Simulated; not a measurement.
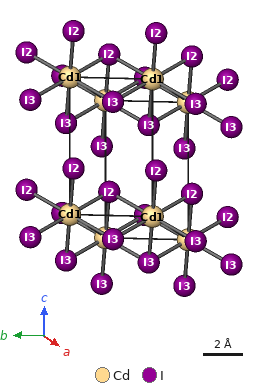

This is the input geometry for a relaxation of crystalline CdI2 (built on the CdI2-type type). Style: ball-and-stick. Shown: the cell of the calculation, from a free direction.

All numbers below come from DFT r2SCAN, scalar-relativistic, plane waves, PAW.

Input
```yaml
crystal:
  lattice:
    - [4.333053413, 0.0, 0.0]
    - [-2.1665267065, 3.7525343316, 0.0]
    - [0.0, 0.0, 7.5539898757]
  atoms:
    - { symbol: Cd, position: [0.0, 0.0, 0.0] }
    - { symbol: I, position: [0.3333333333, 0.6666666667, 0.2265759921] }
    - { symbol: I, position: [0.6666666667, 0.3333333333, 0.7734240079] }
basis:
  ecutwfc: 500
  ecutrho_ratio: 4
kpoints:
  mp_grid: { grid: [6, 6, 4] }
hamiltonian:
  xc: r2scan
scf:
  occupations: { method: gaussian, width: 0.05 }
output:
  forces: true
  stress: true
  eigenvalues: true
relax:
  f_tol: 0.02
  max_steps: 40
  cell: { stress_tol: 0.2, fix: [volume] }
```

Launched with:
```bash
dft run input.yaml --threads 4 --pin off --max-ram 7168MiB --backend cpu --events-out ev --progress --plain --runs-dir out
```

Where does the relaxation end?

The largest moves relative to the cell, 0.019 Å, are those of I2 and I3. I3 goes along +c. Cd stays in place. The drawn cell changes at constant volume: a = b 4.333 → 4.315 Å (−0.4 %), c 7.554 → 7.617 Å (+0.8 %). Among the contacts that change: Cd1–I2 3.031 → 3.020 Å. The space group stays P-3m1 (No. 164). Over 2 accepted moves (3 points after the start) the energy falls by 0.6 meV per atom. Largest force component: 0.051 eV/Å at the start, 0.009 eV/Å at the end. Pressure: −0.64 GPa at the start and −0.33 GPa at the end. The SCF was repeated once at an unchanged geometry on a basis and grid sized afresh for the cell, which shifted the energy by less than 0.05 meV per atom at most.

History of the run:

```tsv
step	E − E(0), meV/atom	largest force component, eV/Å	pressure, GPa	note
0	0.00	0.0508	-0.64	
1	-0.40	0.0262	-0.34	
2	-0.58	0.0090	-0.33	
3	-0.58	0.0090	-0.33	same geometry, new basis
```

The end point in the same view:

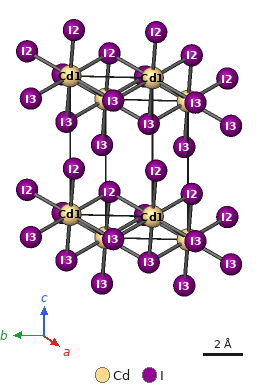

Limits of the set-up: layers or molecules are held without a dispersion correction, so their spacing is unreliable.

Run time: the r2SCAN fixed-volume relaxation behind this (3 atoms in its input) took 13 s (wall time) on 4 threads of Arm Neoverse V2, with a peak memory of 0.72 GiB. The host was shared, so the time is rough. The program was a development build.
